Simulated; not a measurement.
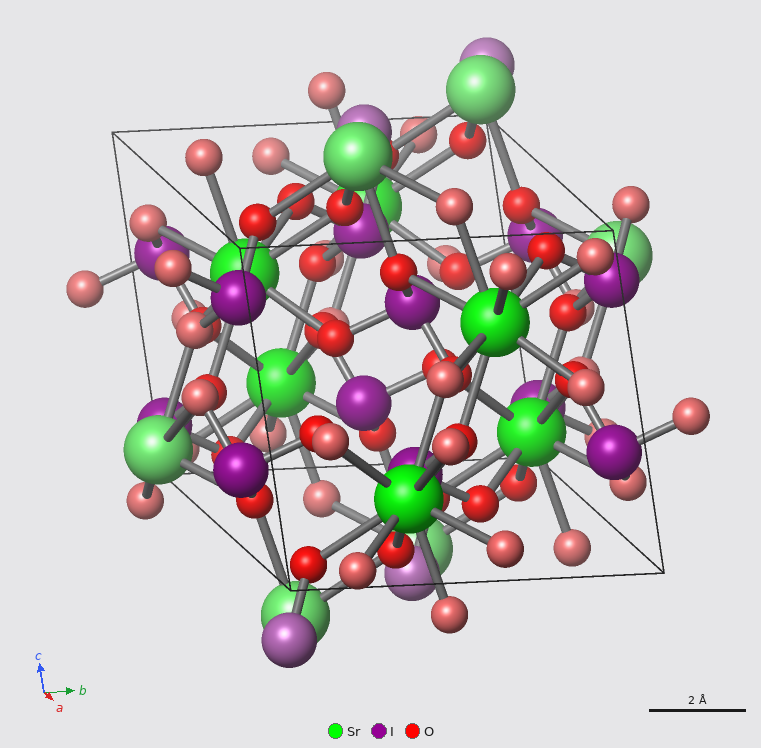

Ball-and-stick drawing of the structure, looking slightly off an axis. The box is the conventional unit cell; atoms on or close to its faces, edges and corners are drawn wherever they repeat. Every bond is drawn to its end, so some atoms lie outside the box, in fainter colours.

SrI₂O₆, space group C2/c (No. 15), a = 12.012 Å, b = 8.022 Å, c = 7.947 Å, α = 90.00°, β = 127.01°, γ = 90.00°. Its origin is a structure listed in the Materials Project. Earlier steps of the study may have refined or changed the cell and positions. It was the input of a calculation with the program.

This one geometry was computed with an electronic-structure code (DFT, plane waves, PAW) at five levels of theory: PBE, HSE06, PBE with spin-orbit coupling, r2SCAN and PBE0. It was relaxed beforehand with r2SCAN.

**Which level gives the highest pressure at this volume, and what does that say about its equilibrium volume?**

Highest: PBE (4.1 GPa) and PBE with spin-orbit coupling (4.2 GPa), which points to the largest equilibrium volume. Lowest, with the smallest volume: HSE06 (-1.2 GPa) and PBE0 (-1.3 GPa). Levels within 0.5 GPa of each other can't be told apart.

**How does the band gap change with the level of theory?**

PBE with spin-orbit coupling: a gap of 3.49 eV, indirect; PBE: a gap of 3.54 eV, indirect; r2SCAN: a gap of 3.96 eV, indirect; HSE06: a gap of 4.84 eV, indirect; PBE0: a gap of 5.58 eV, indirect.

**Collect the results in a table.**

| level | cutoff (eV) | k-mesh of the run's cell | gap (eV) | pressure (GPa) |
| --- | --- | --- | --- | --- |
| PBE | 420 | 4×4×4 | 3.54 | 4.1 |
| HSE06 | 420 | 2×2×2 | 4.84 | -1.2 |
| PBE with spin-orbit coupling | 420 | 4×4×4 | 3.49 | 4.2 |
| r2SCAN | 500 | 4×4×4 | 3.96 | 0.0 |
| PBE0 | 420 | 2×2×2 | 5.58 | -1.3 |

Gaps are taken on the k-mesh, the band path or extra points of each run.

Run times: 5 timed runs behind this (inputs of 18 atoms) needed 7.1 to 56 s of wall time each (median 16 s), on one NVIDIA H100 GPU, with 4 threads of AMD EPYC 7R13 (Zen 3). Of these: PBE band structure, 7.1 s; r2SCAN single point, 8.5 s; HSE06 single point, 55 s; PBE0 single point, 56 s. Each time covers all that its run computed. The hosts were shared, so the times are rough. The program was a development build.
